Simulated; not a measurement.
System: Sn.

The calculation's input:

```
crystal:
  lattice:
    - [-2.301720954, 1.8959464393, 1.8959464393]
    - [1.8959464393, -2.301720954, 1.8959464393]
    - [1.8959464393, 1.8959464393, -2.301720954]
  atoms:
    - { symbol: Sn, position: [0.0, 0.0, 0.0] }
basis:
  ecutwfc: 420
kpoints:
  mp_grid: { grid: [24, 24, 24] }
hamiltonian:
  xc: pbesol
scf:
  occupations: { method: gaussian, width: 0.15 }
output:
  forces: true
  stress: true
  eigenvalues: true
  write_density: true
  write_potential: true
  elf: true
  volumetric_format: npy
```

Run with:

```sh
dft run input.yaml --threads 1 --pin off --max-ram 2560MiB --backend cpu --events-out ev --progress --plain --runs-dir out
```

Below, planes, directions and counts refer to the conventional cell (a = 5.94 Å, b = 5.94 Å, c = 2.58 Å, α = 90.00°, β = 90.00°, γ = 120.00°).

Space group R-3m; a cell that goes back to a database of computed crystals (as listed there, or changed since), not necessarily the ambient phase; computed pressure about 11 GPa in this cell.

Theory: DFT PBEsol, scalar-relativistic, plane waves, PAW.

What can the converged valence pseudo-density and electron localisation function tell about the bonding?

Answer. Sn–Sn (2.58 Å): the density is about 0.47 e/Å³ at the midpoint; the ELF is about 0.50 at the midpoint.

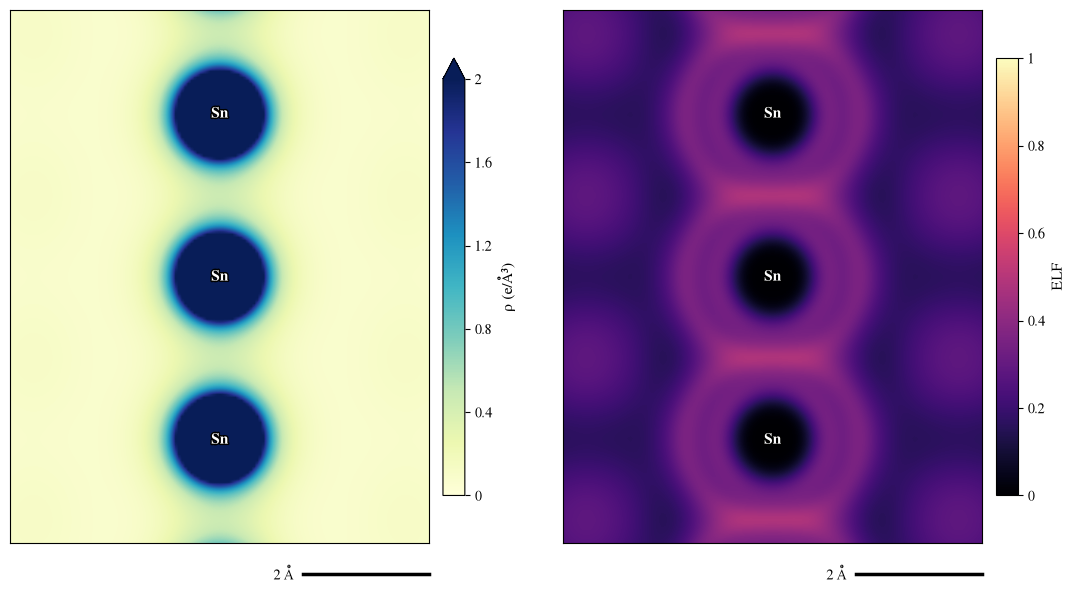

Computed valence pseudo-density and electron localisation function on the (100) plane of the conventional cell, in this order. 

The density is the valence pseudo-density of a PAW calculation; it isn't the true density close to the nuclei.

Time and hardware: the PBEsol single point behind this took 31 s on one thread of Arm Neoverse V1, with a peak memory of 0.61 GiB. The host was shared with other jobs. The program was a development build.
